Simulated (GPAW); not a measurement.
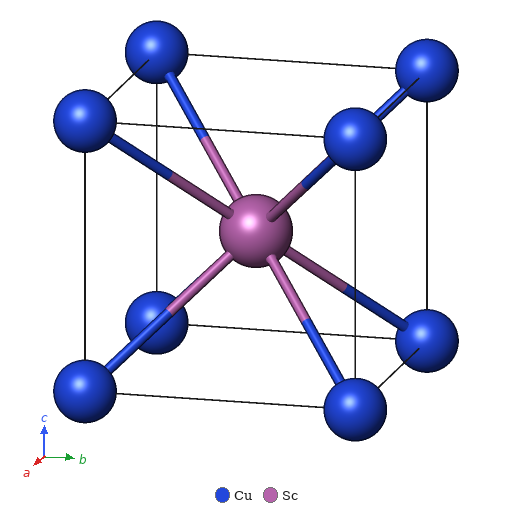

System: ScCu, space group Pm-3m (No. 221). The picture shows the conventional cell.

Input of the run:
```
from ase import Atoms
from ase.eos import EquationOfState
from ase.io import Trajectory
from ase.units import GPa
from gpaw import GPAW, PW

atoms = Atoms(['Cu', 'Sc'],
              cell=[[3.256, 0.0, 0.0],
                    [0.0, 3.256, 0.0],
                    [0.0, 0.0, 3.256]],
              scaled_positions=[[0.0, 0.0, 0.0],
                                [0.5, 0.5, 0.5]],
              pbc=True)

traj = Trajectory('eos.traj', 'w')
volumes, energies = [], []
for x in [0.94, 0.96, 0.98, 1.0, 1.02, 1.04, 1.06]:
    a = atoms.copy()
    a.set_cell(atoms.cell * x**(1 / 3), scale_atoms=True)
    calc = GPAW(mode=PW(600),
                xc='PBE',
                kpts={'size': (8, 8, 8), 'gamma': True},
                occupations={'name': 'fermi-dirac', 'width': 0.05},
                nbands=23,
                convergence={'density': 1e-05, 'energy': 1e-05},
                maxiter=150,
                txt=f'eos-{x:.2f}.txt')
    a.calc = calc
    energies.append(a.get_potential_energy(force_consistent=True))
    volumes.append(a.get_volume())
    p = -a.get_stress()[:3].mean() / GPa
    calc.write(f'eos-{x:.2f}.gpw')
    traj.write(a)
    print(f'{x:.2f} {volumes[-1]:10.4f} A^3 {energies[-1]:14.6f} eV {p:9.3f} GPa', flush=True)

v0, e0, B = EquationOfState(volumes, energies, eos='birchmurnaghan').fit()
print(f'V0 = {v0:.4f} A^3, E0 = {e0:.6f} eV, B0 = {B / GPa:.2f} GPa')
```

Launched with:
```bash
OMP_NUM_THREADS=1 python run.py
```

Method: PAW DFT in plane waves, on a grid or in atomic orbitals, no spin polarisation; energies at scaled volumes of the given cell, shape and fractions fixed, counted from the fit's minimum, third-order Birch-Murnaghan fit (GPAW 26.7.0). Level: PBE.

- k mesh: 8×8×8
- occupations: Fermi–Dirac
- smearing width: 0.05 eV
- potentials: GPAW PAW data sets (gpaw data 1.2.1)
- wave cutoff: 600 eV
- program settings: basis pw

Describe the result: the energy and pressure against volume. The volume takes the values 16.22, 16.57, 16.91, 17.26, 17.60, 17.95, 18.29 Å³/atom.

A third-order Birch–Murnaghan fit gives V0 = 17.32 Å³/atom, B0 = 88.3 GPa and B′ = 4.2. The energy is 21.58 meV/atom at volume 16.22 Å³/atom and 13.63 meV/atom at 18.29 Å³/atom; the lowest computed point is at volume 17.26 Å³/atom (0.07 meV/atom). The pressure falls from 6.56 GPa at volume 16.22 Å³/atom to −4.37 GPa at 18.29 Å³/atom, and changes sign near 17.31 Å³/atom.

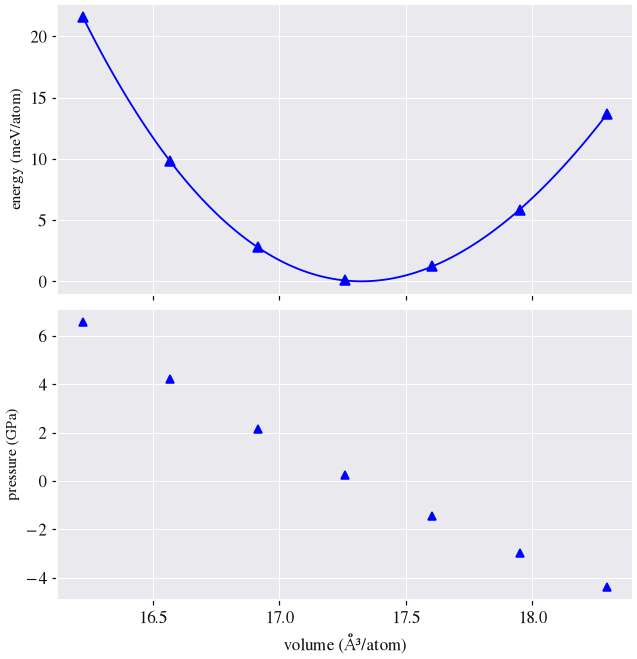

Run time: the PBE equation of state behind this (2 atoms in its input) took 1.9 min of wall time on one thread of Arm Neoverse V2. The host was shared with other jobs, which can slow a run.
